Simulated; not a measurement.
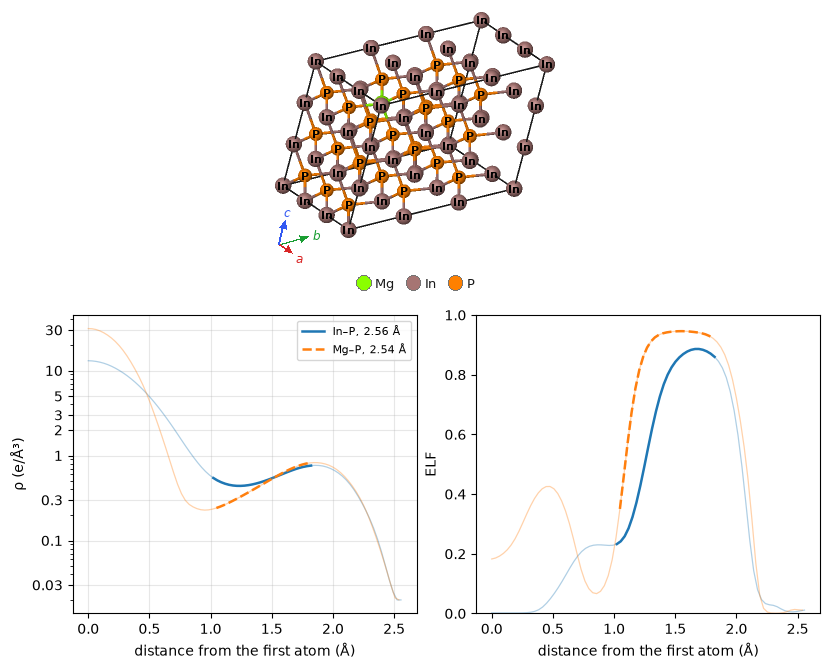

*MgIn₂₆P₂₇ (cell charge −1, with a compensating background) (cell with a defect). Valence pseudo-density and ELF along straight lines between neighbouring atoms. Thin, pale parts lie inside the atomic spheres. The structure is drawn too.*

Method: DFT PBE, scalar-relativistic, plane waves, PAW.

In a PAW calculation such maps are meaningful between the atoms, not at the nuclei.

Question: Compare the contacts.

Answer: In–P (2.56 Å): ρ at the midpoint is about 0.44 e/Å³; the ELF peaks at about 0.90 in the valence shell of P, 0.9 Å from its nucleus, and is about 0.55 at the midpoint.
Mg–P (2.54 Å): the density is about 0.34 e/Å³ at the midpoint; the ELF peaks at about 0.95 in the valence shell of P, 1.0 Å from its nucleus, and is about 0.90 at the midpoint.

The PBE relaxation behind this (54 atoms in its input) took 64 s on 8 threads of AMD EPYC 9R45 (Zen 5), with a peak memory of 14 GiB. The host was shared with other jobs. The program was a development build.
